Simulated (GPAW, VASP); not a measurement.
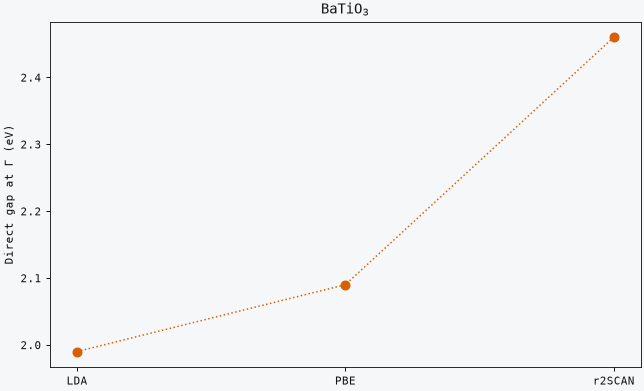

Direct gap at Γ, by several methods on one cell of BaTiO3, space group Amm2, 5 atoms in the primitive cell; a = 3.99 Å, b = 4.02 Å, c = 4.02 Å, α = 89.83°, β = 90.00°, γ = 90.00°. All runs are without spin-orbit coupling and carry no moments. The cell is at 4 GPa in PBE. The smallest gap is indirect or lies off these points.

```
method  program  Γ (eV)
   LDA     GPAW    1.99
   PBE     GPAW    2.09
r2SCAN     GPAW    2.46
```

What does G0W0@LDA give? It was run as: LDA, VASP PAW LDA potentials, release 64 (Ba_sv_GW, Ti_sv_GW, O_GW), 4×4×4 k mesh, 500 eV cutoff, Gaussian smearing of 0.01 eV (VASP 6.6.1), G0W0 with GW iterations 1, cutoff of the response function 150 eV, frequency points 50 and empty bands 268.

It starts from LDA, whose row gives 1.99 eV at Γ in another program. G0W0@LDA gives 3.77 eV at Γ, which is +1.78 eV from LDA at Γ.

How do the methods rank at Γ?

From low to high: LDA 1.99, PBE 2.09, r2SCAN 2.46, G0W0@LDA 3.77 eV.

Settings. LDA: the program's PAW data sets (release 1.2.1) made for this functional, 7×7×7 k mesh, 800 eV cutoff, Fermi-Dirac smearing of 0.05 eV (GPAW). PBE: GPAW PAW data sets (gpaw-data 1.2.1), 7×7×7 k mesh, 800 eV cutoff, Fermi-Dirac smearing of 0.05 eV (GPAW). r2SCAN: GPAW PAW data sets (gpaw-data 1.2.1), 5×5×5 k mesh, 800 eV cutoff, Fermi-Dirac smearing of 0.05 eV (GPAW 26.7.0).

These are four of the 6 methods that were run on this cell. Runs that lie over 0.07 eV from the median of the programs for their method weren't drawn. The runs come from different programs and meshes, which adds differences of its own. LDA, GGA and most meta-GGA functionals understate gaps. r2SCAN: the PAW data sets were made with another functional. G0W0@LDA: bands, screening cutoff and mesh are small and nothing is extrapolated, so the quasiparticle values aren't converged. Over all k points computed the smallest gap is 1.87 eV in LDA (mesh alone), 1.96 eV in PBE (mesh alone), 2.25 eV in r2SCAN and 3.61 eV in G0W0@LDA (mesh alone), and a mesh with an odd division can miss a smaller one. The GW values are at finite bands, cutoffs and mesh, short of the basis limit.

Wall times: PBE single point in GPAW, 3 min on one thread; LDA single point in GPAW, 4.1 min on one thread; r2SCAN band structure in GPAW, 6 min on one thread. They ran on various Arm Neoverse and Intel Xeon processors. Each time covers all that its run computed. The hosts were shared, so the times are rough.
